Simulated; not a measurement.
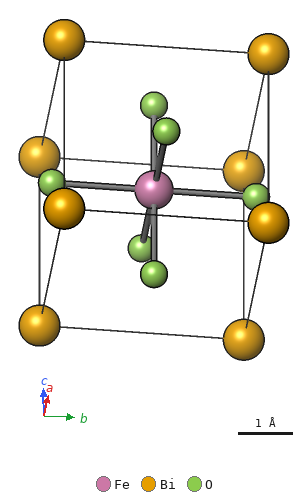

Lattice vibrations of solid FeBiO$_{3}$, space group Pm-3m (No. 221), at the zone centre. A ball-and-stick model of the conventional cell, seen from a free direction. Lengths and directions refer to the drawn axes. Only the shorter bonds are drawn.

The calculation used an electronic-structure code, DFT PBE, scalar-relativistic, plane waves, PAW. Settings: plane-wave cutoff 420 eV; k-point mesh 12 × 12 × 12; occupations gaussian; smearing width 0.2 eV; collinear spin.

The frequencies depend somewhat on the k-mesh and the smearing.

List the optical modes.

The calculation's cell holds 5 atoms, so there are 12 optical modes, in 4 levels. The optical modes span 3T₁u + T₂u. One level is unstable (imaginary frequency).

| level | symmetry | frequency (cm⁻¹) | activity |
| --- | --- | --- | --- |
| 1 | T₁u | 155i | infrared-active |
| 2 | T₂u | 185 | silent |
| 3 | T₁u | 287 | infrared-active |
| 4 | T₁u | 574 | infrared-active |

In this calculation the crystal has no gap, so free carriers would screen its infrared response.

The displacement patterns (one member of each degenerate set):

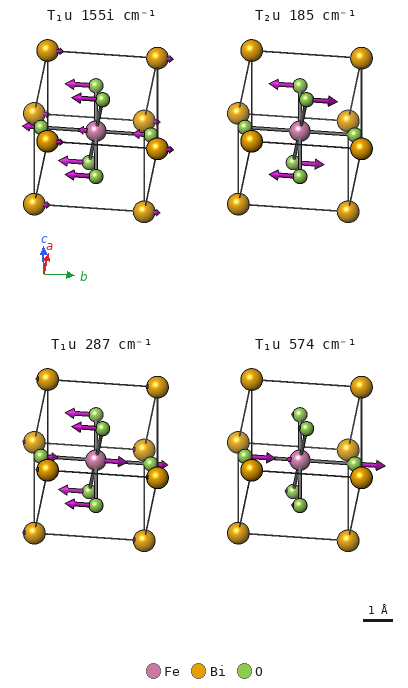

Time and hardware: the PBE phonon run behind this needed 4.6 min (wall time) on 2 threads of Intel Xeon Platinum 8488C (Sapphire Rapids), with a peak memory of 4.4 GiB. Command: `dft run input.yaml --threads 2 --pin off --max-ram 7168MiB --backend cpu --events-out ev --progress --plain --runs-dir out`. The host was shared with other jobs. The program was a development build.
